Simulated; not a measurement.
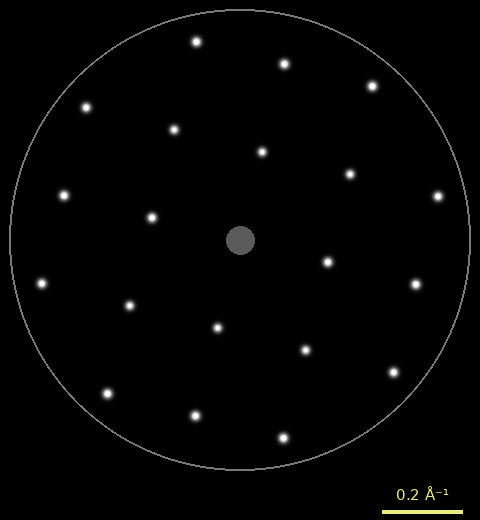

Simulated LEED pattern at 75 eV and normal incidence, from the upper face of a slab model. Spot positions follow from the surface net; brightness is a rough single-scattering estimate from the outer layers, good only for telling present from absent.

Question: Find the real-space surface cell from the pattern.

Answer: The spots form a square reciprocal net with shortest vectors 0.227 and 0.227 Å⁻¹ at 90.0°. The primitive real-space mesh has edges 4.40 and 4.40 Å at 90.0° (or its supplement) and area 19.4 Å².

The slab has composition AlSb (8 atoms a cell, 11.0 Å thick). Structure: the end point of a relaxation in a fixed cell with the program, DFT PBE, scalar-relativistic, plane waves, PAW.

```xyz
8
Lattice="4.4014 0.0000 0.0000 0.0000 4.4014 0.0000 0.0000 0.0000 25.8929" Properties=species:S:1:pos:R:3 pbc="T T T"
Al    2.2007    0.0000    7.4143
Sb    2.2007    2.2007    9.0523
Al    0.0000    2.2007   10.6324
Sb    0.0000    0.0000   12.1656
Al    2.2007    0.0000   13.7539
Sb    2.2007    2.2007   15.2791
Al    0.0000    2.2007   16.8761
Sb    0.0000    0.0000   18.3978
```

Question: Which atoms form the outermost layer?

Answer: The highest atoms of the upper face (within 0.6 Å of the top) are Sb; the spot positions alone do not show this.

Time and hardware: the PBE relaxation behind this (8 atoms in its input) needed 2.5 min of wall time on one thread of Arm Neoverse V2, with a peak memory of 0.66 GiB. The command was `dft run input.yaml --threads 1 --pin off --max-ram 3072MiB --backend cpu --events-out ev --progress --plain --runs-dir out`. The host was shared, so the time is rough. The program was a development build.
